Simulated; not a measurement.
The calculation's input:

```
crystal:
  lattice:
    - [-4.1898, -4.1898, 0.0]
    - [4.1898, -4.1898, 0.0]
    - [0.0, 0.0, 5.3388]
  atoms:
    - { symbol: Si, position: [0.5043622, 0.5053201, 0.0004749] }
    - { symbol: Si, position: [-0.0015177, 0.4985502, 0.252619] }
    - { symbol: O, position: [0.1947595, 0.5017946, -0.0053192] }
    - { symbol: O, position: [0.0040282, 0.1973989, 0.2433959] }
    - { symbol: O, position: [0.8109533, 0.488506, 0.0005398] }
    - { symbol: O, position: [-0.0057241, 0.7971677, 0.2572071] }
    - { symbol: Si, position: [0.5042586, 0.495517, 0.4935836] }
    - { symbol: Si, position: [-0.0051412, 0.4919637, 0.7554827] }
    - { symbol: O, position: [0.1909298, 0.4995271, 0.490984] }
    - { symbol: O, position: [0.8037959, 0.4937414, 0.49321] }
    - { symbol: O, position: [-0.0068988, 0.8075847, 0.7557237] }
    - { symbol: Si, position: [0.0037987, -0.0002631, -0.0002936] }
    - { symbol: Si, position: [0.5025224, 0.001405, 0.2529457] }
    - { symbol: O, position: [0.6916161, 0.00453, -0.0019917] }
    - { symbol: O, position: [0.5037852, 0.6943799, 0.248876] }
    - { symbol: O, position: [0.2985681, -0.00121, -0.0037031] }
    - { symbol: O, position: [0.5069179, 0.3136328, 0.2447534] }
    - { symbol: Si, position: [-0.0088837, -0.0040992, 0.4985953] }
    - { symbol: Si, position: [0.510607, 0.0045738, 0.7550495] }
    - { symbol: O, position: [0.6899997, -0.0020569, 0.5049929] }
    - { symbol: O, position: [0.5009331, 0.696053, 0.7535085] }
    - { symbol: O, position: [0.307399, 0.0071998, 0.495603] }
    - { symbol: O, position: [0.5005709, 0.3037792, 0.7466453] }
total_charge: 2
basis:
  ecutwfc: 420.0
kpoints:
  mp_grid: { grid: [2, 2, 2] }
hamiltonian:
  xc: pbesol
  pseudopotentials: { kind: paw, paw: { folder: soft_1 } }
scf:
  occupations: { method: gaussian, width: 0.05 }
  lower_state_search: "off"
relax:
  f_tol: 0.03
  max_steps: 60
  adjacent_minimum: "off"
output:
  write_density: true
  write_potential: true
  elf: true
  volumetric_format: npy
```

Command:

```sh
dft run input.yaml --threads 1 --pin off --max-ram 3072MiB --backend cpu --events-out ev --progress --plain --runs-dir out
```

The fields are those of the run's last geometry, not of the input's.

PAW files of the earlier set (soft_1).

Method: DFT PBEsol, scalar-relativistic, plane waves, PAW.

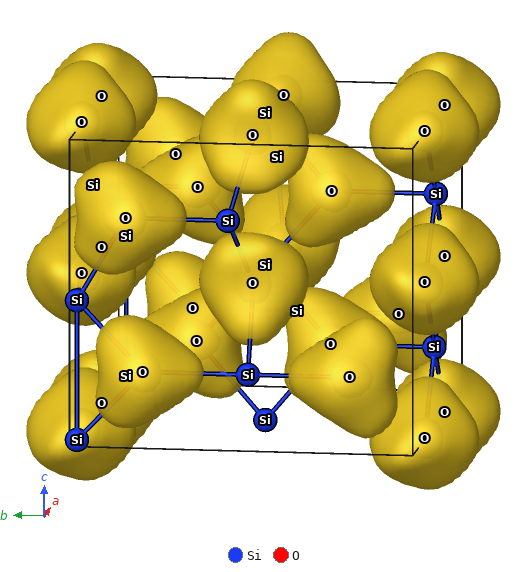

Si8O15 (cell charge +2, with a compensating background) (cell with a defect). Isosurface of the electron localisation function at 0.65 (yellow), seen at an oblique angle. Core shells and regions of very low density are left out. Sticks mark near contacts.

Core electrons are frozen (PAW), and the valence fields are smoothed inside the atomic spheres.

> Where are the electrons localised?

The surface consists of 15 regions on O in which the atom's valence shell and bonds are merged, counted in one cell of 23 atoms. Any copies at cell faces, edges or corners count once.

Values along some short contacts:
Si–O (1.67 Å): the ELF peaks at about 0.85 between the atoms. Si–Si (2.43 Å): the ELF is about 0.20 at the midpoint: no localised pair shows between them.

> Does the calculation give a band gap?

It is gapped, with a Kohn–Sham gap of 2.0 eV on the k-point mesh, an upper bound to the gap of this method.

Time and hardware: the PBEsol relaxation behind this (23 atoms in its input) took 45 s (wall time) on one thread of Arm Neoverse V2, with a peak memory of 0.44 GiB. The host was shared with other jobs. The program was a development build.
